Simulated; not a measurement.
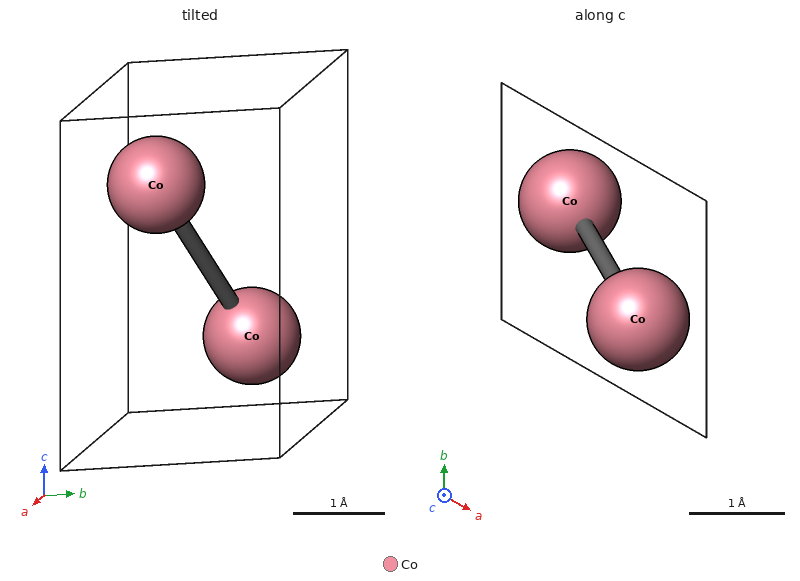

The crystal in a ball-and-stick representation, seen slightly off an axis and along the c axis. The parallelepiped is the conventional unit cell. Cell: a = 2.49 Å, b = 2.49 Å, c = 4.03 Å, α = 90.00°, β = 90.00°, γ = 120.00°.

Provenance: a structure as deposited in the Crystallography Open Database. Earlier steps of the study may have refined or changed the cell and positions. A calculation with the program used it as input.

> Describe the crystal.

The element is cobalt. The structure has P6_3/mmc (No. 194) symmetry and a primitive hexagonal lattice. Prototype: hexagonal close-packed (Mg type). The cell holds two atoms. Co bonds to twelve Co in an anticuboctahedral arrangement at about 2.5 Å. The bonds build a three-dimensional framework.

Method: DFT PBEsol, scalar-relativistic, plane waves, PAW; a cutoff energy of 420 eV, an 18×18×10 grid in reciprocal space, Gaussian smearing of 0.1 eV, collinear spins.

> Which atoms carry magnetic moments in this run, and how do they order?

The state reached is ferromagnetic. Sizes: Co 1.7 μB; net moment 3.2 μB in the run's cell of 2 atoms.

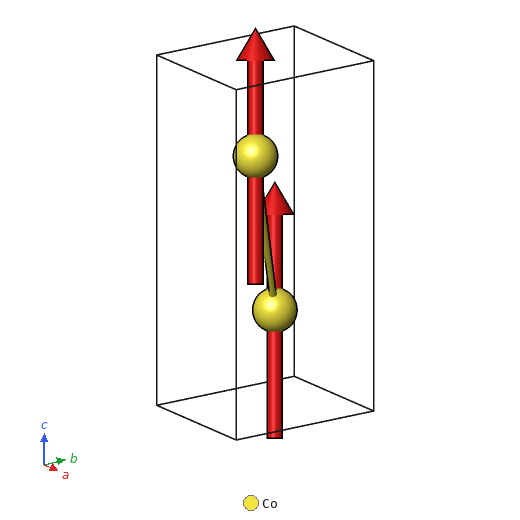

Site moments above 0.25 μB as arrows, small induced ones on non-metal atoms left out (red along the largest or up, blue against, purple across). The run's cell of 2 atoms is drawn.

> What is the band gap, if any?

No gap: in this calculation bands cross the Fermi level.

> Do the forces and the stress vanish for this geometry?

No. All forces vanish to within 0.01 eV/Å. The pressure is -10.1 GPa, so the cell would contract.

Time and hardware: the PBEsol single point behind this (2 atoms in its input) needed 43 s (wall time) on one thread of Arm Neoverse V2, with a peak memory of 0.48 GiB. Launch command: `dft run input.yaml --threads 1 --pin off --max-ram 2560MiB --backend cpu --events-out ev --progress --plain --runs-dir out`. The host was shared, and the program was a development build.
